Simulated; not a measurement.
# Calculations on Ti

**1. Relaxation**

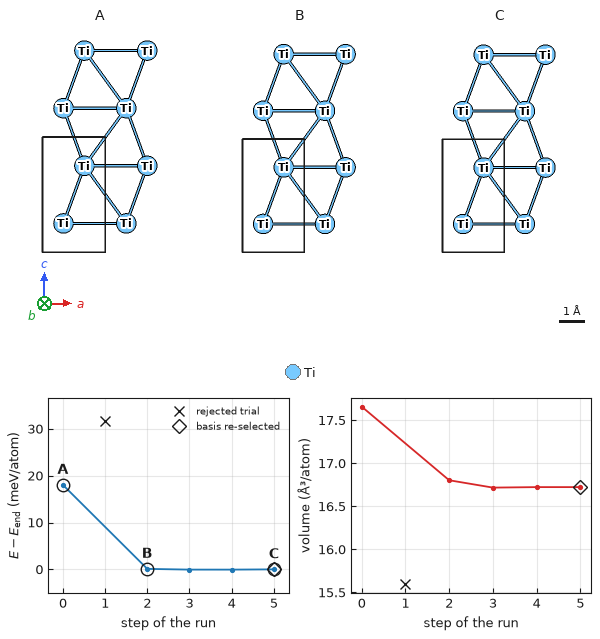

Frames of a relaxation of a crystal of Ti (set up in P6_3/mmc), marked on the history of the run. A ball-and-stick model of the cell of the calculation, repeated 2 × 1 × 2 with one cell outlined, seen along the b axis.

Computed with DFT PBEsol, scalar-relativistic, plane waves, PAW. (plane-wave cutoff 420 eV; k-point mesh 18 × 18 × 10; occupations gaussian; smearing width 0.1 eV; no spin polarisation; cell and atoms relaxed; force threshold 0.005 eV/Å; at most 80 steps)

> Describe the path.

The atoms keep their places relative to the cell (all moves are under 0.005 Å). The drawn cell changes as follows: a = b 2.950 → 2.900 Å (−1.7 %), c 4.686 → 4.591 Å (−2.0 %); the volume changes by −5.3 %. Near-neighbour distances that change, for instance: Ti–Ti 2.897 → 2.841 Å, Ti–Ti 2.950 → 2.900 Å. The space group stays P6_3/mmc (No. 194). The energy falls by 18.0 meV per atom in 3 accepted moves (5 points after the start). All forces vanish by symmetry, so only the cell relaxes. The pressure goes from −5.91 to 0.01 GPa. The line search rejected the trial step at point 1 of the run, counted from 0. The SCF was repeated once at an unchanged geometry on a basis and grid sized afresh for the cell, which shifted the energy by 0.1 meV per atom at most. The run took 48 s on 1 thread of Arm Neoverse V1, with other jobs on the host, peak memory 0.4 GiB. Energy changes below include the shifts from bases selected anew. From step 0 to 2: volume −4.8 %, energy −17.9 meV per atom. From step 2 to 5: volume −0.5 %, energy −0.1 meV per atom.

**2. A change**

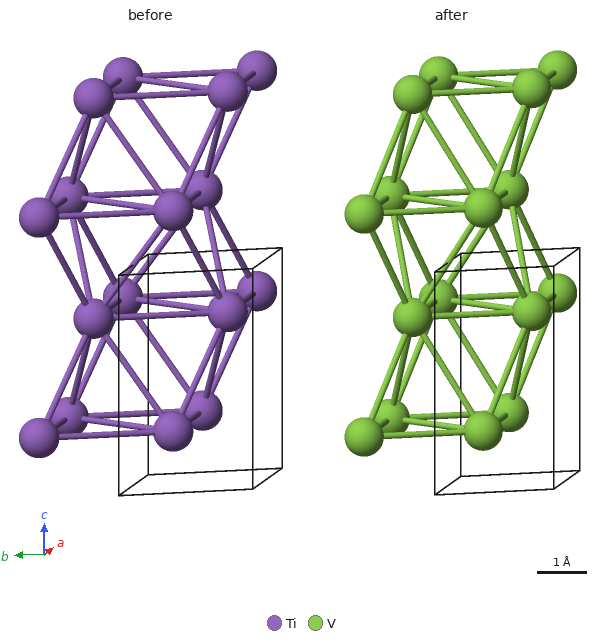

Left: a crystal of Ti (set up in P6_3/mmc). Right: the same structure after one change, at the same scale. A ball-and-stick model of the cell of the calculation, repeated 2 × 2 × 2 with one cell outlined, seen from a free direction.

Method: DFT PBEsol, scalar-relativistic, plane waves, PAW. Set-up: plane-wave cutoff 420 eV; k-point mesh 18 × 18 × 10; occupations gaussian; smearing width 0.1 eV; no spin polarisation.

Q: Which change leads from the left to the right?

A: Every titanium atom is replaced by vanadium, which gives V. Cell and atoms are relaxed again (to zero pressure within 0.1 GPa, forces under 0.01 eV/Å).

Q: What does the change do?

A: The volume per atom goes from 16.72 to 13.31 Å³. The volume changes by −20.4 %, with a = b 2.900 → 2.574 Å (−11.3 %), c 4.591 → 4.642 Å (+1.1 %). The space group stays P6_3/mmc (No. 194).

**3. A change**

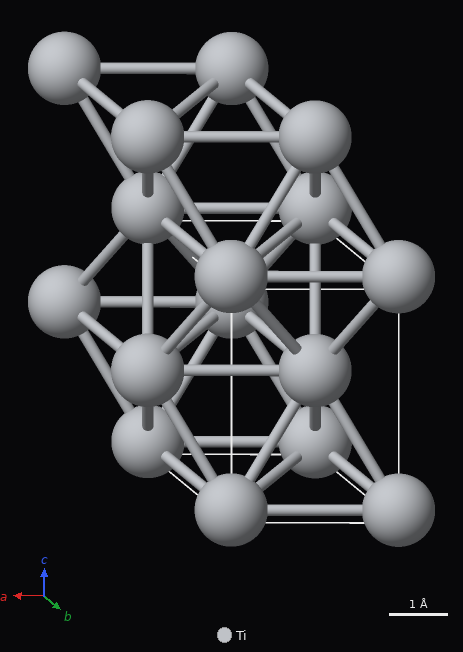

This is crystalline Ti (set up in P6_3/mmc). The picture is a ball-and-stick view of the cell of the calculation, repeated 2 × 2 × 2 with one cell outlined, seen from a free direction.

Method: DFT PBEsol, scalar-relativistic, plane waves, PAW. Settings: plane-wave cutoff 420 eV; k-point mesh 18 × 18 × 10; occupations gaussian; smearing width 0.1 eV; no spin polarisation.

Change: Every titanium atom is replaced by ruthenium, which gives Ru. Cell and atoms are relaxed again (to zero pressure within 0.1 GPa, forces under 0.01 eV/Å).

Q: What does the calculation give for the changed structure?

A: The volume per atom goes from 16.72 to 13.32 Å³. Cell: a = b 2.900 → 2.690 Å (−7.3 %), c 4.591 → 4.252 Å (−7.4 %). Volume −20.4 %. The space group stays P6_3/mmc (No. 194).

Drawn alike, the variant:

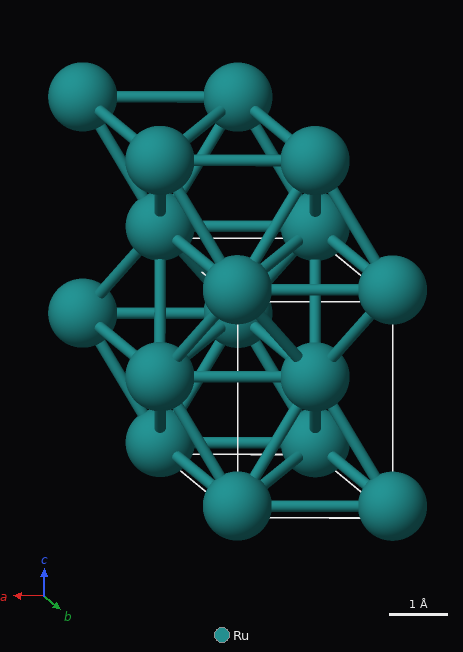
